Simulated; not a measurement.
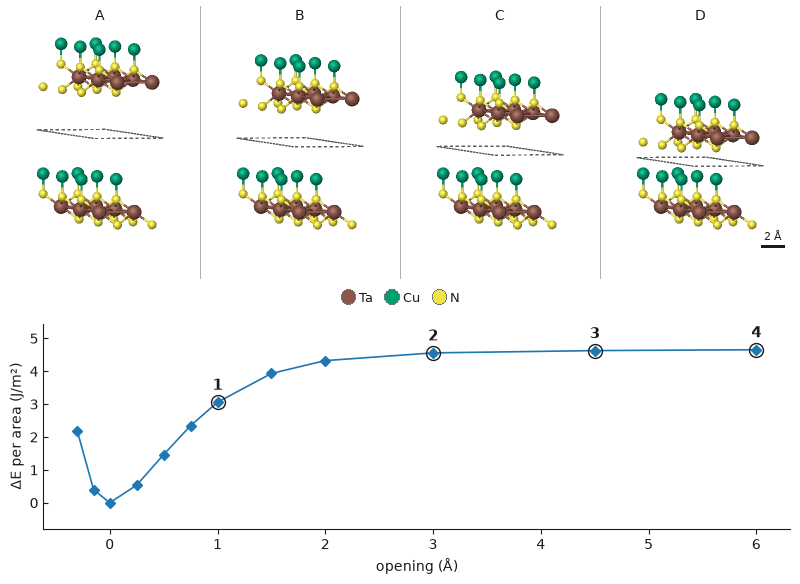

Crystalline TaCuN$_{2}$ (R-3m): the crystal is pulled apart rigidly along the normal of the (0 0 1) plane of the conventional cell, at a cut between a plane of Cu below and one of N above, 1.83 Å apart. One cut stands in each cell, which starts 17.3 Å high; nothing is relaxed, and the dashed outline marks the cut. The frames are shuffled; the numbered points of the plot belong to them. A ball-and-stick model of the layers on both sides of the cut, seen from the side, nearly along the cut plane.

Theory: DFT PBEsol, scalar-relativistic, plane waves, PAW. Set-up: plane-wave cutoff 420 eV; k-point mesh 12 × 12 × 2; occupations gaussian; smearing width 0.03 eV; no spin polarisation. Energies (free energies at the smearing named) are counted from the relaxed crystal.

### Which frame belongs to which numbered point?

Point 1 is frame D (the opening 1.00 Å, 3.058 J/m²); 2 is frame C (the opening 3.00 Å, 4.558 J/m²); 3 is frame B (the opening 4.50 Å, 4.628 J/m²); 4 is frame A (the opening 6.00 Å, 4.654 J/m²). At the widest opening, 6.00 Å, the energy has risen by 4.654 J/m², where the curve has levelled off: this is the ideal work of separation, the sum of the two unrelaxed surface energies of a slab 17.3 Å thick. The steepest rise lies between 0.25 Å and 0.50 Å, with a mean traction of about 37 GPa. Pressing the cut together by 0.30 Å costs 2.171 J/m². The band gap on the mesh, 0.37 eV in the reference, closes at 1.00 Å, 1.50 Å, 2.00 Å, 3.00 Å, 4.50 Å, 6.00 Å.

Timing: 12 of the runs behind this (PBEsol single point; inputs of 12 atoms) needed 18 to 58 s of wall time each (median 34 s), on 2 threads of Arm Neoverse V1. Launch command: `dft run input.yaml --threads 2 --pin off --max-ram 5120MiB --backend cpu --events-out ev --progress --plain --runs-dir out`. The hosts were shared, and the program was a development build.
